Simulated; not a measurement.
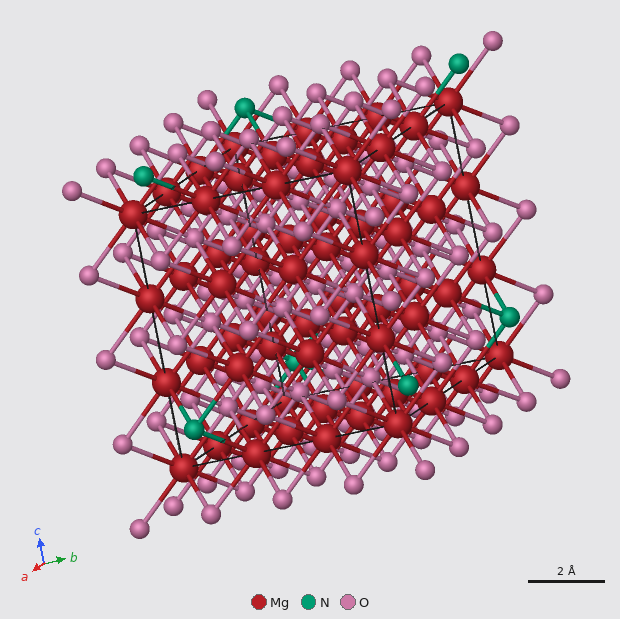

Ball-and-stick representation of a periodic structure, projected slightly off an axis. Atoms at the boundary of the simulation cell (the box) are drawn once for each face, edge or corner they touch. A few atoms beyond the faces are included.

Pairs joined by sticks: Mg–N up to 2.76 Å, Mg–O up to 2.68 Å (cut-off distances).

The composition is Mg27NO26.

> What is the coordination of N?

Six Mg in an octahedral arrangement at about 2.2 Å.

> Describe the coordination of O.

Six Mg in an octahedral arrangement at about 2.1 Å.

> What kind of network do the bonds form?

The bonds build a three-dimensional framework.

Provenance: a structure listed in the Materials Project, repeated into a supercell with a point defect put in. The atoms were relaxed in a fixed cell with the program, DFT PBE, scalar-relativistic, plane waves, PAW.

The PBE relaxation behind this (54 atoms in its input) took 9.6 s of wall time on 4 threads of Intel Xeon 6975P-C (Granite Rapids), with a peak memory of 0.85 GiB. The host was shared, so the time is rough. The program was a development build.
